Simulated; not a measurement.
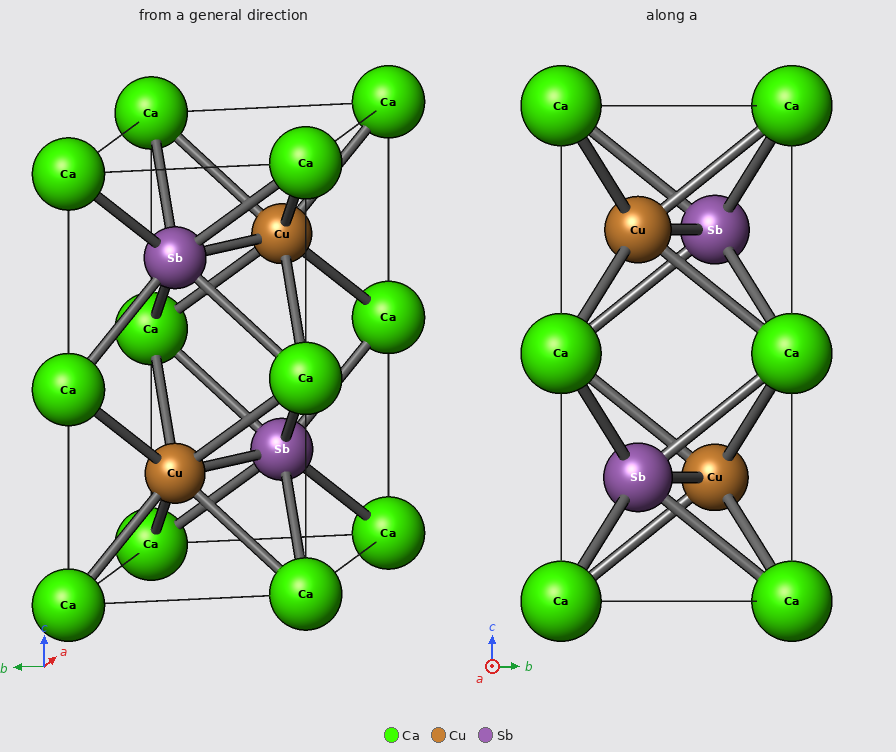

A ball-and-stick picture of a crystal structure, seen from a general direction and along the a axis. Thin lines show the conventional unit cell, with boundary atoms drawn in all their periodic places.

Q: Find the formula by counting the atoms in the cell.

A: CaCuSb. The cell holds 2 Ca, 2 Cu, 2 Sb, counting shared atoms by their share.

Q: To which lattice type does it belong?

A: Primitive hexagonal.

Q: What is the Hermann-Mauguin symbol of the space group?

A: P6_3/mmc (No. 194), with Ca on 2a, Cu on 2c and Sb on 2d.

Q: Describe the connectivity.

A: With all bonds counted the structure is a three-dimensional framework. Leaving out the bonds to Ca, what remains is CuSb layers parallel to (001).

The model was built from a structure as deposited in the Crystallography Open Database. A relaxation with DFT r2SCAN, scalar-relativistic, plane waves, PAW gave the geometry drawn.

The r2SCAN cell relaxation behind this (6 atoms in its input) took 77 s (wall time) on one thread (processor not recorded). The program was a development build.
